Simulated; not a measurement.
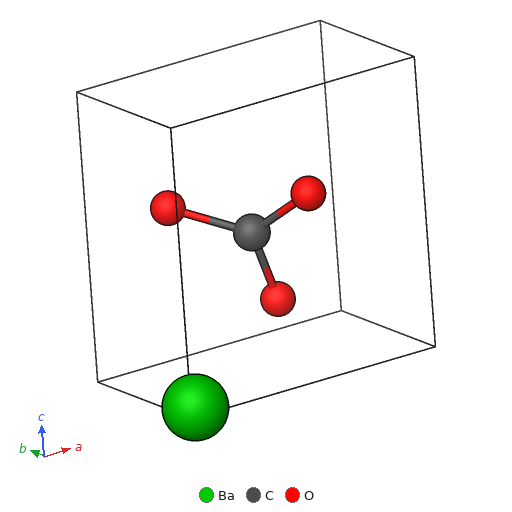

System: BaCO₃, space group R3m (No. 160). The picture shows the cell.

Starting cell:
```xyz
5
Lattice="2.6879 1.5519 2.9999 -2.6879 1.5519 2.9999 0.0000 -3.1038 2.9999" Properties=species:S:1:pos:R:3 pbc="T T T"
Ba    0.0000    0.0000    0.2464
C     0.0000    0.0000    4.2061
O    -1.1177   -0.6453    4.1797
O     1.1177   -0.6453    4.1797
O     0.0000    1.2906    4.1797
```

Computed with an electronic-structure code: all atoms of one element of a crystal moved along a line, all else fixed, by plane-wave density functional theory with PAW datasets, free energies less that of the undisturbed cell, pressure positive in compression; scalar-relativistic. Level: PBE, no spin polarisation.

- wave cutoff: 420 eV
- k mesh: 6×6×6
- occupations: Gaussian
- smearing width: 0.05 eV
- k shift: (0, 0, 0) (mesh steps)
- start: as given
- moved element: Ba
- direction: (0, 0, 1) (Cartesian unit vector)

Describe the result: the energy change, force along the direction (sum over moved atoms) and pressure against displacement. The displacement takes the values −0.500, −0.250, 0.000, 0.125, 0.375 Å.

The energy rises on both sides of the starting structure, which is therefore the lowest of these points. The energy change is 0.5407 eV/cell at displacement −0.500 Å and 0.1785 eV/cell at 0.375 Å; the lowest computed point is at displacement 0.000 Å (0.0000 eV/cell). The force along the direction (sum over moved atoms) falls from 2.67 eV/Å at displacement −0.500 Å to −0.73 eV/Å at 0.375 Å, and changes sign near −0.02 Å. The pressure goes from 8.493 GPa at displacement −0.500 Å to 2.491 GPa at 0.375 Å, not monotonically, with a low of 2.008 GPa at 0.125 Å.

| displacement (Å) | energy change (eV/cell) | force along the direction (sum over moved atoms) (eV/Å) | pressure (GPa) |
| --- | --- | --- | --- |
| −0.500 | 0.5407 | 2.67 | 8.493 |
| −0.250 | 0.1013 | 0.97 | 4.099 |
| 0.000 | 0.0000 | −0.07 | 2.228 |
| 0.125 | 0.0299 | −0.39 | 2.008 |
| 0.375 | 0.1785 | −0.73 | 2.491 |

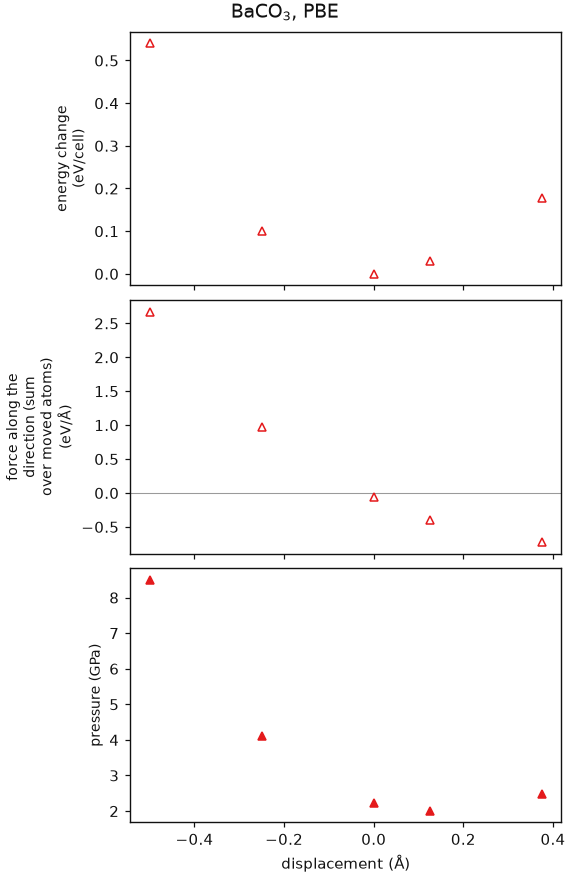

Limits of the calculation: reference crystal is not relaxed.

Timing: 5 of the runs behind this (PBE single point; inputs of 5 atoms) took 4.6 s of wall time each, on one thread (processor not recorded). The program was a development build.
